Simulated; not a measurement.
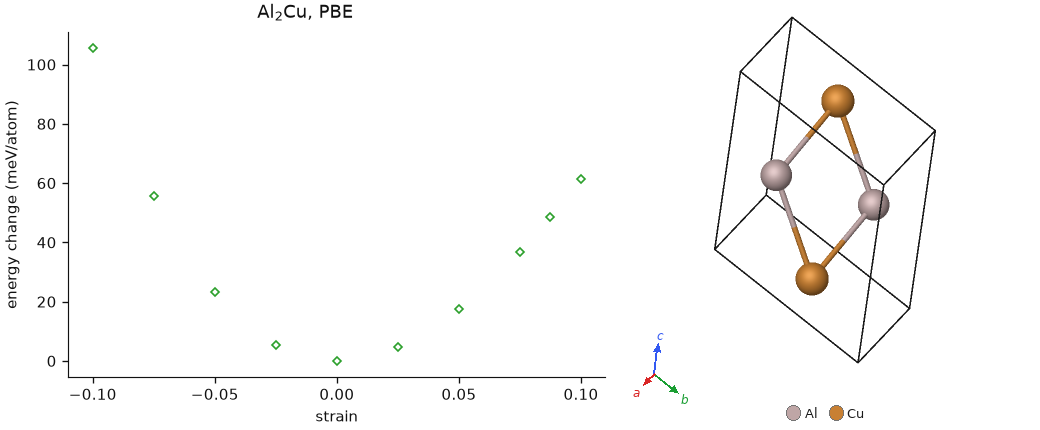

Plotted: energy change against strain for Al₂Cu, space group Fm-3m (No. 225). The cell is drawn beside the plot.

Starting cell:
```xyz
3
Lattice="-2.0446 2.0446 2.8912 2.0446 -2.0446 2.8912 2.0446 2.0446 -2.8912" Properties=species:S:1:pos:R:3 pbc="T T T"
Al    0.0000    2.0446    1.4456
Al    2.0446    0.0000    1.4456
Cu    0.0000    0.0000    2.8912
```

Method: homogeneous strain of a crystal along one Voigt pattern with engineering shear, fractional coordinates fixed, by plane-wave density functional theory with PAW datasets, free energies less that of the undisturbed cell, pressure positive in compression; scalar-relativistic. Level: PBE, no spin polarisation.

| setting | value |
| --- | --- |
| wave cutoff | 420 eV |
| k mesh | 16×16×16 |
| occupations | Gaussian |
| smearing width | 0.15 eV |
| k shift | (0, 0, 0) (mesh steps) |
| start | relaxed |
| strain pattern | (0, 0, 1, 0, 0, 0) (xx yy zz yz xz xy with engineering shear) |

From this curve and the settings, what does the calculation give for the tensile stress summed over the strain pattern and pressure at the same points?

The tensile stress summed over the strain pattern rises from −23.9 GPa at strain −0.1000 to 10.6 GPa at 0.1000, and changes sign near 0.000. The pressure falls from 13.6 GPa at strain −0.1000 to −6.9 GPa at 0.1000, and changes sign near 0.000.

| strain | tensile stress summed over the strain pattern (GPa) | pressure (GPa) |
| --- | --- | --- |
| −0.1000 | −23.9 | 13.6 |
| −0.0750 | −16.2 | 9.3 |
| −0.0500 | −9.8 | 5.7 |
| −0.0250 | −4.4 | 2.6 |
| 0.0000 | 0.0 | 0.0 |
| 0.0250 | 3.6 | −2.2 |
| 0.0500 | 6.5 | −4.1 |
| 0.0750 | 8.8 | −5.6 |
| 0.0875 | 9.8 | −6.3 |
| 0.1000 | 10.6 | −6.9 |

Cost: 10 of the runs behind this (PBE single point; inputs of 3 atoms) took 12 to 16 s of wall time each (median 14 s), on one thread of Intel Xeon Platinum 8259CL (Skylake/Cascade Lake). Launch command: `dft run input.yaml --threads 1 --pin off --max-ram 2560MiB --backend cpu --events-out ev --progress --plain --runs-dir out`. The hosts were shared, and the program was a development build.
